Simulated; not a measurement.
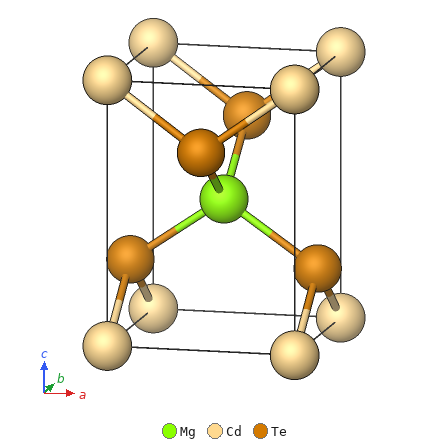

System: MgCdTe₂, space group P-4m2 (No. 115). The picture shows the cell.

Input of the run:
```
crystal:
  lattice:
    - [4.6129724344, 0.0, 0.0]
    - [0.0, 4.6129724344, 0.0]
    - [0.0, 0.0, 6.4856440495]
  atoms:
    - { symbol: Mg, position: [0.5, 0.5, 0.5] }
    - { symbol: Cd, position: [0.0, 0.0, 0.0] }
    - { symbol: Te, position: [0.0, 0.5, 0.2556983898] }
    - { symbol: Te, position: [0.5, 0.0, 0.7443016102] }
kpoints:
  mp_grid: { grid: [4, 4, 4] }
hamiltonian:
  xc: r2scan
scf:
  occupations: { method: fixed }
dielectric: {}
```

Run as:
```bash
dft run input.yaml --threads 2 --pin off --max-ram 2211MiB --backend cpu --events-out ev --progress --plain --runs-dir out
```

Method: Born effective charges by linear response at the zone centre, in units of the proton charge, Cartesian axes of the given cell; DFT, r2SCAN, plane waves, PAW. Level: r2SCAN, no spin polarisation.

```
            setting   value
periodic directions       3
         potentials     PAW
        wave cutoff  500 eV
             k mesh   4×4×4
```

Predict the mean Born effective charge of each atom. The cases: Mg; Cd; Te 1; Te 2.

The largest in size is that of Cd, 2.19 e, and the charges add up to 0.00 e. Te 1 and Te 2 are equally anisotropic; for Te 1: its diagonal components run from −2.17 to −1.94 e. The Born charge xx, in e, is 1.856 for Mg, 2.249 for Cd, −1.937 for Te 1 and −2.169 for Te 2. The Born charge zz, in e, is 2.062 for Mg, 2.063 for Cd, −2.062 for Te 1 and −2.062 for Te 2.

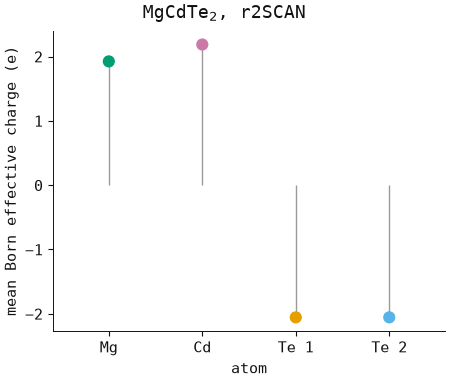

The run behind this (4 atoms in its input) took 91 s (wall time) on 2 threads of Intel Xeon 6975P-C (Granite Rapids), with a peak memory of 1.8 GiB. The host was shared, so the time is rough. The program was a development build.
